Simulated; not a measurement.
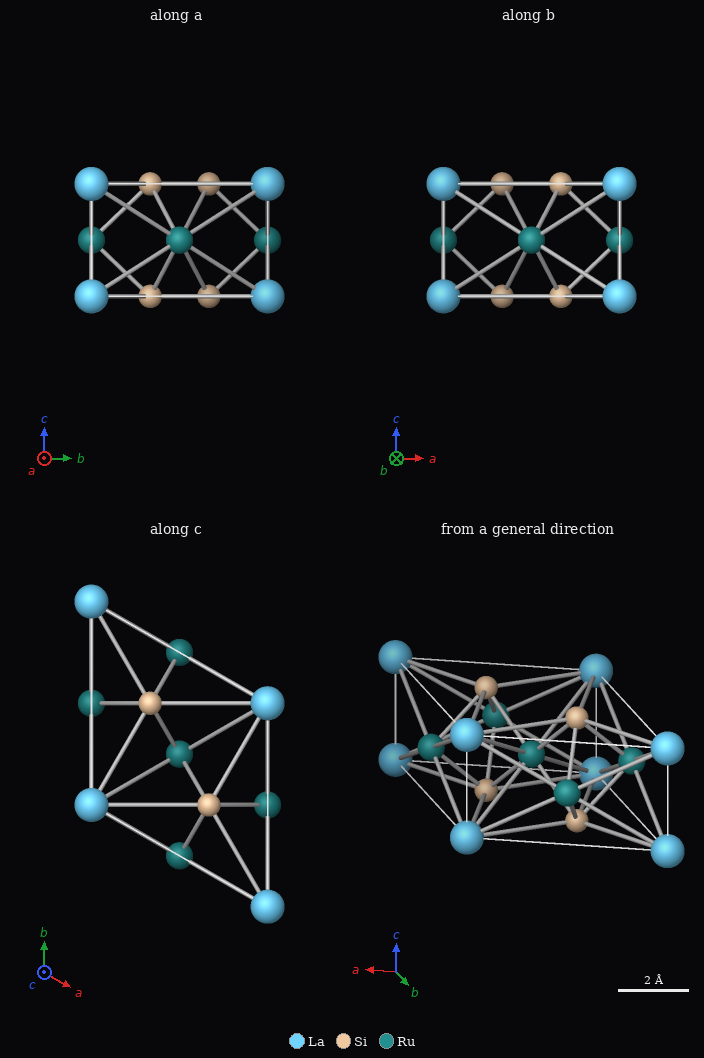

Drawn in the ball-and-stick manner and seen along the a axis, along the b axis, along the c axis and from a general direction. The outline marks the conventional unit cell.

Cell parameters: a = 5.85 Å, b = 5.85 Å, c = 3.24 Å, α = 90.00°, β = 90.00°, γ = 120.00°.

**What composition does the cell have?**

LaSi$_{2}$Ru$_{3}$. The cell holds 1 La, 2 Si, 3 Ru, counting shared atoms by their share.

**Identify the space group.**

P6/mmm (No. 191), with La on 1a, Si on 2c and Ru on 3g.

**Name the structure type.**

CeCo₃B₂ type.

Provenance: a structure based on an entry of the Crystallography Open Database. It was relaxed at fixed volume with DFT r2SCAN, scalar-relativistic, plane waves, PAW.

At this level of theory the cell isn't at rest (compressed, at 8 GPa), so its distances can differ from those at equilibrium, the more so the softer the solid.

Run time: the r2SCAN fixed-volume relaxation behind this (12 atoms in its input) took 27 s on 4 threads of Intel Xeon 6975P-C (Granite Rapids), with a peak memory of 1.4 GiB. The host was shared, so the time is rough. The program was a development build.
